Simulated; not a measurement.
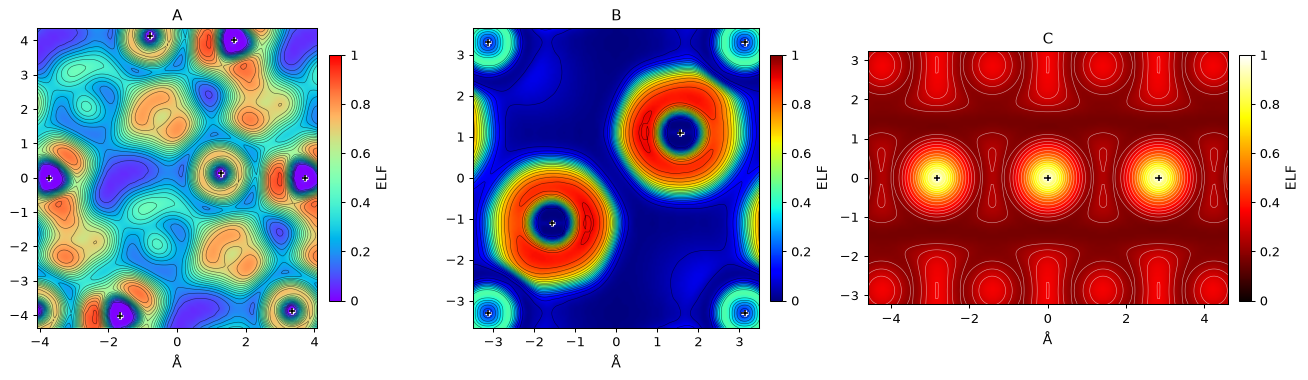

The ELF of 3 systems, each on a plane through atoms (crosses mark nuclei in the plane).

These are results of DFT PBEsol, scalar-relativistic, plane waves, PAW, not measurements.

System 1: P2W, the (11̄0) plane of the conventional cell. Space group C2/m.

System 2: MgBr2, the (110) plane of the conventional cell. Space group P-3m1; not relaxed (largest force 0.4 eV/Å).

```xyz
3
Lattice="3.8100 0.0000 0.0000 -1.9050 3.2996 0.0000 0.0000 0.0000 6.2600" Properties=species:S:1:pos:R:3 pbc="T T T"
Mg    0.0000    0.0000    0.0000
Br    0.0000    2.1997    1.5650
Br    1.9050    1.0998    4.6950
```

System 3: Cd, the (100) plane of the conventional cell. Space group P6₃/mmc; changed on purpose from its base cell (strain -0.050 along x and y, +0.025 along z, atoms carried along); computed pressure about 6 GPa in this cell.

**Match each panel to its system.**

Panel A is system 1, P2W: the plane holds P and W. P–W (2.45 Å): the ELF peaks at about 0.90 in the valence shell of P, 0.7 Å from its nucleus, and is about 0.50 at the midpoint. Panel B is system 2, MgBr2: the plane holds Mg and Br. Mg–Br (2.70 Å): the ELF is about 0.75 at the midpoint; a closed-shell, largely ionic contact. Panel C is system 3, Cd: the plane holds Cd. Cd–Cd (2.83 Å): the ELF is about 0.25 at the midpoint: no localised pair shows between them.

Wall time of the runs: PBEsol single point (2 runs, 2 to 3 atoms), 2.7 to 11 s each; PBEsol cell relaxation (6 atoms), 5.1 min. They ran on one thread of Arm Neoverse V1. Launch command: `dft run input.yaml --threads 1 --pin off --max-ram 2560MiB --backend cpu --events-out ev --progress --plain --runs-dir out`. Each time covers all that its run computed. The hosts were shared, so the times are rough. The program was a development build.
